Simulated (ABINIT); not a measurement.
## TaN: single-point calculation

The run: single-point calculation of TaN (Fm-3m, 2 atoms in the cell). Method and program: Kohn-Sham DFT of a periodic cell, LDA, PseudoDojo NC SR LDA v0.4.1 standard, no spin polarisation (ABINIT 10.8.3).

The structure derives from a Materials Project entry.

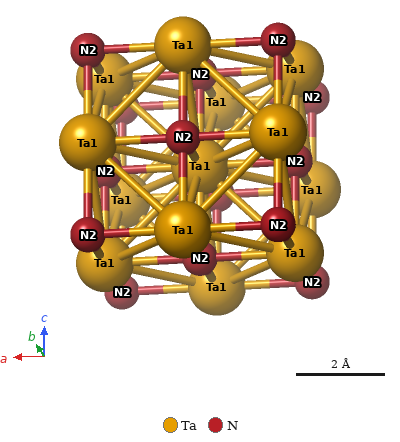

Fig. 1: The structure as given in the input (ball-and-stick view of the cell 4 times as large as that of the calculation, set on its symmetry axes, seen at an oblique angle; atoms are numbered from 1 in the order of the input). An atom can appear more than once, as a periodic image.

**Input file**
```
# Pseudopotentials
pp_dirpath "./"
pseudos "Ta.upf, N.upf"

# Structure
acell 5.9097083415 5.9097083415 5.9097083415
rprim
     0.0000000000     0.7071067812     0.7071067812
     0.7071067812     0.0000000000     0.7071067812
     0.7071067812     0.7071067812     0.0000000000
ntypat 2
znucl 73 7
natom 2
typat 1 2
xred
     0.5000000000     0.5000000000     0.5000000000
     0.0000000000     0.0000000000     0.0000000000

# Plane-wave basis
ecut 35.0

# k points
kptopt 1
ngkpt 8 8 8
nshiftk 1
shiftk 0.0 0.0 0.0

# Exchange and correlation
ixc 7

# Bands and occupations
nband 13
occopt 3
tsmear 0.00183747

# SCF cycle
nstep 100
tolvrs 1.0e-10

# Output
iomode 3
prtwf 0
prtden 0
prteig 0
prtebands 0
```

Launch command:
```bash
abinit run.abi > log 2>&1
```

**Output**
```
.Version 10.8.3 of ABINIT
 Symmetries : space group Fm -3 m (#225); Bravais cF (face-center cubic)
================================================================================
 Values of the parameters that define the memory need of the present run
     intxc =       0    ionmov =       0      iscf =       7    lmnmax =       8
     lnmax =       8     mgfft =      32  mpssoang =       4    mqgrid =    3001
     natom =       2  nloc_mem =       1    nspden =       1   nspinor =       1
    nsppol =       1      nsym =      48    n1xccc =    2501    ntypat =       2
    occopt =       3   xclevel =       1
       mpw =        1456          nfft =       32768          nkpt =          29
================================================================================
================================================================================

--------------------------------------------------------------------------------
------------- Echo of variables that govern the present computation ------------
--------------------------------------------------------------------------------
 -outvars: echo values of preprocessed input variables --------
            acell      5.9097083415E+00  5.9097083415E+00  5.9097083415E+00 Bohr
              amu      1.80947900E+02  1.40067400E+01
             ecut      3.50000000E+01 Hartree
              ixc           7
         kptrlatt        8    0    0      0    8    0      0    0    8
          kptrlen      4.72776667E+01
            natom           2
            nband          13
            ngfft          32      32      32
             nkpt          29
            nstep         100
             nsym          48
           ntypat           2
           occopt           3
           prtden           0
        prtebands           0
           prteig           0
            prtwf           0
            rprim      0.0000000000E+00  7.0710678120E-01  7.0710678120E-01
                       7.0710678120E-01  0.0000000000E+00  7.0710678120E-01
                       7.0710678120E-01  7.0710678120E-01  0.0000000000E+00
          spgroup         225
           tolvrs      1.00000000E-10
           tsmear      1.83747000E-03 Hartree
            typat      1  2
           xangst      2.2113229986E+00  2.2113229986E+00  2.2113229986E+00
                       0.0000000000E+00  0.0000000000E+00  0.0000000000E+00
            xcart      4.1787948432E+00  4.1787948432E+00  4.1787948432E+00
                       0.0000000000E+00  0.0000000000E+00  0.0000000000E+00
             xred      5.0000000000E-01  5.0000000000E-01  5.0000000000E-01
                       0.0000000000E+00  0.0000000000E+00  0.0000000000E+00
            znucl       73.00000    7.00000

================================================================================

 chkinp: Checking input parameters for consistency.

================================================================================
== DATASET  1 ==================================================================

--- !DatasetInfo
iteration_state: {dtset: 1, }
dimensions: {natom: 2, nkpt: 29, mband: 13, nsppol: 1, nspinor: 1, nspden: 1, mpw: 1456, }
cutoff_energies: {ecut:  35.0, pawecutdg:  -1.0, }
electrons: {nelect:   1.80000000E+01, charge:   0.00000000E+00, occopt:   3.00000000E+00, tsmear:   1.83747000E-03, }
meta: {optdriver: 0, ionmov: 0, optcell: 0, iscf: 7, paral_kgb: 0, }
...

 Exchange-correlation functional for the present dataset will be:
  LDA: Perdew-Wang 92 LSD fit to Ceperley-Alder data - ixc=7
  J.P.Perdew and Y.Wang, PRB 45, 13244 (1992)

 Real(R)+Recip(G) space primitive vectors, cartesian coordinates (Bohr,Bohr^-1):
 R(1)=  0.0000000  4.1787948  4.1787948  G(1)= -0.1196517  0.1196517  0.1196517
 R(2)=  4.1787948  0.0000000  4.1787948  G(2)=  0.1196517 -0.1196517  0.1196517
 R(3)=  4.1787948  4.1787948  0.0000000  G(3)=  0.1196517  0.1196517 -0.1196517
 Unit cell volume ucvol=  1.4594296E+02 bohr^3
 Angles (23,13,12)=  6.00000000E+01  6.00000000E+01  6.00000000E+01 degrees

 getcut: wavevector=  0.0000  0.0000  0.0000  ngfft=  32  32  32
         ecut(hartree)=     35.000   => boxcut(ratio)=   2.03322

--- Pseudopotential description ------------------------------------------------
- pspini: atom type   1  psp file is ./Ta.upf
12 -1012 3 -1 1432                            pspcod,pspxc,lmax,lloc,mmax
     nproj     2     2     2     2

- pspini: atom type   2  psp file is ./N.upf
12 -1012 1 -1 1058                            pspcod,pspxc,lmax,lloc,mmax
     nproj     2     2     0     0

   4.85291436E+02                                ecore*ucvol(ha*bohr**3)
--------------------------------------------------------------------------------

================================================================================

--- !BeginCycle
iteration_state: {dtset: 1, }
solver: {iscf: 7, nstep: 100, nline: 4, wfoptalg: 0, }
tolerances: {tolvrs: 1.00E-10, }
...

     iter   Etot(hartree)      deltaE(h)  residm     vres2
 ETOT  1  -75.434815340599    -7.543E+01 1.799E-01 5.484E+02
 ETOT  2  -75.297191580542     1.376E-01 7.906E-02 1.093E+03
 ETOT  3  -75.606300232823    -3.091E-01 1.677E-02 8.511E+00
 ETOT  4  -75.608695195225    -2.395E-03 2.858E-03 1.287E+00
 ETOT  5  -75.608980223589    -2.850E-04 2.350E-04 2.617E-01
 ETOT  6  -75.609048504386    -6.828E-05 4.909E-04 4.158E-04
 ETOT  7  -75.609048467173     3.721E-08 5.945E-05 3.976E-04
 ETOT  8  -75.609048595487    -1.283E-07 1.196E-04 1.147E-06
 ETOT  9  -75.609048595871    -3.840E-10 2.636E-05 2.177E-09
 ETOT 10  -75.609048595875    -3.666E-12 2.892E-05 2.371E-10
 ETOT 11  -75.609048595877    -1.492E-12 1.507E-05 3.944E-12

 At SCF step   11       vres2   =  3.94E-12 < tolvrs=  1.00E-10 =>converged.

 Cartesian components of stress tensor (hartree/bohr^3)
  sigma(1 1)=  6.77954541E-04  sigma(3 2)=  0.00000000E+00
  sigma(2 2)=  6.77954541E-04  sigma(3 1)=  0.00000000E+00
  sigma(3 3)=  6.77954541E-04  sigma(2 1)=  0.00000000E+00

--- !ResultsGS
iteration_state: {dtset: 1, }
comment   : Summary of ground state results
lattice_vectors:
- [  0.0000000,   4.1787948,   4.1787948, ]
- [  4.1787948,   0.0000000,   4.1787948, ]
- [  4.1787948,   4.1787948,   0.0000000, ]
lattice_lengths: [   5.90971,    5.90971,    5.90971, ]
lattice_angles: [ 60.000,  60.000,  60.000, ] # degrees, (23, 13, 12)
lattice_volume:   1.4594296E+02
convergence: {deltae: -1.492E-12, res2:  3.944E-12, residm:  1.507E-05, diffor: null, }
etotal    :  -7.56090486E+01
entropy   :   0.00000000E+00
fermie    :   5.80246910E-01
cartesian_stress_tensor: # hartree/bohr^3
- [  6.77954541E-04,   0.00000000E+00,   0.00000000E+00, ]
- [  0.00000000E+00,   6.77954541E-04,   0.00000000E+00, ]
- [  0.00000000E+00,   0.00000000E+00,   6.77954541E-04, ]
pressure_GPa:  -1.9946E+01
xred      :
- [  5.0000E-01,   5.0000E-01,   5.0000E-01, Ta]
- [  0.0000E+00,   0.0000E+00,   0.0000E+00,  N]
cartesian_forces: # hartree/bohr
- [ -0.00000000E+00,  -0.00000000E+00,  -0.00000000E+00, ]
- [ -0.00000000E+00,  -0.00000000E+00,  -0.00000000E+00, ]
force_length_stats: {min:   0.00000000E+00, max:   0.00000000E+00, mean:   0.00000000E+00, }
...

 Integrated electronic density in atomic spheres:
 ------------------------------------------------
 Atom  Sphere_radius  Integrated_density
    1        2.00000          9.30670598
    2        2.00000          5.33564016
================================================================================

 ----iterations are completed or convergence reached----

 Mean square residual over all n,k,spin=   98.543E-09; max=  15.067E-06
 reduced coordinates (array xred) for    2 atoms
       0.500000000000      0.500000000000      0.500000000000
       0.000000000000      0.000000000000      0.000000000000
 rms dE/dt=  0.0000E+00; max dE/dt=  0.0000E+00; dE/dt below (all hartree)
    1       0.000000000000      0.000000000000      0.000000000000
    2       0.000000000000      0.000000000000      0.000000000000

 cartesian coordinates (angstrom) at end:
    1      2.21132299855433     2.21132299855433     2.21132299855433
    2      0.00000000000000     0.00000000000000     0.00000000000000

 cartesian forces (hartree/bohr) at end:
    1     -0.00000000000000    -0.00000000000000    -0.00000000000000
    2     -0.00000000000000    -0.00000000000000    -0.00000000000000
 frms,max,avg= 0.0000000E+00 0.0000000E+00   0.000E+00  0.000E+00  0.000E+00 h/b

 cartesian forces (eV/Angstrom) at end:
    1     -0.00000000000000    -0.00000000000000    -0.00000000000000
    2     -0.00000000000000    -0.00000000000000    -0.00000000000000
 frms,max,avg= 0.0000000E+00 0.0000000E+00   0.000E+00  0.000E+00  0.000E+00 e/A
 length scales=  5.909708341500  5.909708341500  5.909708341500 bohr
              =  3.127282975284  3.127282975284  3.127282975284 angstroms
 Fermi (or HOMO) energy (hartree) =   0.58025   Average Vxc (hartree)=  -0.51790
 Eigenvalues (hartree) for nkpt=  29  k points:
 kpt#   1, nband= 13, wtk=  0.00195, kpt=  0.0000  0.0000  0.0000 (reduced coord)
  -1.97576   -0.73408   -0.73408   -0.73408   -0.10053    0.44024    0.44024    0.44024
   0.50261    0.50261    0.50261    0.57940    0.57940
      occupation numbers for kpt#   1
   2.00000    2.00000    2.00000    2.00000    2.00000    2.00000    2.00000    2.00000
   2.00000    2.00000    2.00000    1.22651    1.22651
 prteigrs : prtvol=0 or 1, do not print more k-points.

--- !EnergyTerms
iteration_state     : {dtset: 1, }
comment             : Components of total free energy in Hartree
kinetic             :  2.43162492654678E+01
hartree             :  7.63350953699040E+00
xc                  : -1.77815071463445E+01
Ewald energy        : -6.16881514947373E+01
psp_core            :  3.32521308857073E+00
local_psp           : -3.48049135704837E+01
non_local_psp       :  3.39081342591286E+00
internal            : -7.56087868946238E+01
'-kT*entropy'       : -2.61701252746577E-04
total_energy        : -7.56090485958765E+01
total_energy_eV     : -2.05742702503354E+03
band_energy         : -5.51113020902219E+00
...

 Cartesian components of stress tensor (hartree/bohr^3)
  sigma(1 1)=  6.77954541E-04  sigma(3 2)=  0.00000000E+00
  sigma(2 2)=  6.77954541E-04  sigma(3 1)=  0.00000000E+00
  sigma(3 3)=  6.77954541E-04  sigma(2 1)=  0.00000000E+00

-Cartesian components of stress tensor (GPa)         [Pressure= -1.9946E+01 GPa]
- sigma(1 1)=  1.99461112E+01  sigma(3 2)=  0.00000000E+00
- sigma(2 2)=  1.99461112E+01  sigma(3 1)=  0.00000000E+00
- sigma(3 3)=  1.99461112E+01  sigma(2 1)=  0.00000000E+00

== END DATASET(S) ==============================================================
================================================================================

 -outvars: echo values of variables after computation  --------
            acell      5.9097083415E+00  5.9097083415E+00  5.9097083415E+00 Bohr
           etotal     -7.5609048596E+01
            fcart     -0.0000000000E+00 -0.0000000000E+00 -0.0000000000E+00
                      -0.0000000000E+00 -0.0000000000E+00 -0.0000000000E+00
            rprim      0.0000000000E+00  7.0710678120E-01  7.0710678120E-01
                       7.0710678120E-01  0.0000000000E+00  7.0710678120E-01
                       7.0710678120E-01  7.0710678120E-01  0.0000000000E+00
           strten      6.7795454120E-04  6.7795454120E-04  6.7795454120E-04
                       0.0000000000E+00  0.0000000000E+00  0.0000000000E+00
           xangst      2.2113229986E+00  2.2113229986E+00  2.2113229986E+00
                       0.0000000000E+00  0.0000000000E+00  0.0000000000E+00
             xred      5.0000000000E-01  5.0000000000E-01  5.0000000000E-01
                       0.0000000000E+00  0.0000000000E+00  0.0000000000E+00
 Calculation completed.
```

**Key numbers**

```csv
quantity,value
outcome,converged
space group (tolerance 0.01 Å),Fm-3m (225)
electrons treated,18
free energy,−2057.4270 eV
Fermi energy,15.789 eV
gap on the k-point mesh,none (metallic)
pressure,−19.95 GPa
largest force (length of the vector),under 0.001 eV/Å
hardware,"1 thread of Intel Xeon (Granite Rapids), 32 GiB of memory available, shared host"
wall time,12 s
peak memory,0.06 GiB
```

**Notes**

Spin–orbit coupling is left out, which matters for Ta. The cell is under a tension of 19.9 GPa at this level, so it is not at its volume of zero pressure.
